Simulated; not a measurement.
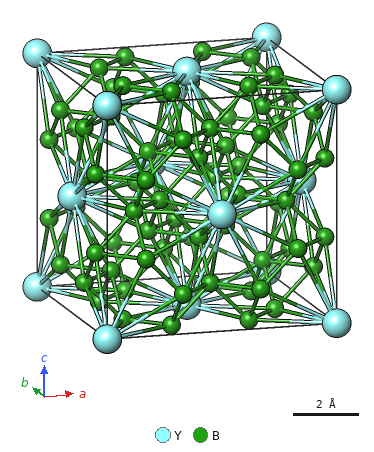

This is the input geometry for a relaxation of crystalline YB₁₂ (set up in Fm-3m) (coarse preliminary run). A ball-and-stick model of the conventional cell (4 times the calculation's cell), seen slightly off an axis. Lengths and directions refer to the drawn axes.

Method: DFT PBE+D3(BJ), scalar-relativistic, plane waves, PAW.

The input:
```yaml
crystal:
  lattice:
    - [0.0, 3.74575043, 3.74575043]
    - [3.74575043, 0.0, 3.74575043]
    - [3.74575043, 3.74575043, 0.0]
  atoms:
    - { symbol: "Y", position: [0.0, 0.0, 0.0] }
    - { symbol: B, position: [0.5, 0.16212839, 0.5] }
    - { symbol: B, position: [0.5, 0.83787161, 0.5] }
    - { symbol: B, position: [0.83787161, 0.5, 0.5] }
    - { symbol: B, position: [0.5, 0.83787161, 0.16212839] }
    - { symbol: B, position: [0.16212839, 0.5, 0.83787161] }
    - { symbol: B, position: [0.83787161, 0.5, 0.16212839] }
    - { symbol: B, position: [0.5, 0.5, 0.83787161] }
    - { symbol: B, position: [0.16212839, 0.83787161, 0.5] }
    - { symbol: B, position: [0.5, 0.16212839, 0.83787161] }
    - { symbol: B, position: [0.5, 0.5, 0.16212839] }
    - { symbol: B, position: [0.83787161, 0.16212839, 0.5] }
    - { symbol: B, position: [0.16212839, 0.5, 0.5] }
basis:
  ecutwfc: 420
kpoints:
  mp_grid: { grid: [4, 4, 4] }
hamiltonian:
  xc: pbe
  dispersion: d3bj
scf:
  occupations: { method: gaussian, width: 0.1 }
  lower_state_search: "off"
output:
  forces: true
  stress: true
  eigenvalues: true
relax:
  adjacent_minimum: "off"
  f_tol: 0.04
  max_steps: 70
  cell: { stress_tol: 0.4 }
```

Command:
```bash
dft run input.yaml --threads 1 --pin off --max-ram 2048MiB --backend cpu --events-out ev --progress --plain --runs-dir out
```

Where does the relaxation end?

Answer. No atom moves by more than 0.005 Å relative to the cell. Cell: a = b = c 7.492 → 7.442 Å (−0.7 %). Volume −2.0 %. Near-neighbour distances that change, for instance: Y1–B10 2.784 → 2.766 Å, B10–B12 1.790 → 1.777 Å, B2–B3 1.718 → 1.708 Å. The space group stays Fm-3m (No. 225). After 2 accepted moves (3 points after the start) the energy has fallen by 28.1 meV per cell of the calculation. Largest force component: 0.048 eV/Å at the start, 0.012 eV/Å at the end. The pressure goes from −4.36 to −0.02 GPa. At 1 point the geometry stayed and the basis and grid were re-selected for the new cell (energy shift of 4.9 meV per cell of the calculation at most each time). Cost: 6.3 s on 1 thread of Intel(R) Xeon(R) Platinum 8375C CPU @ 2.90GHz (Ice Lake), with other jobs on the host, peak memory 0.41 GiB.
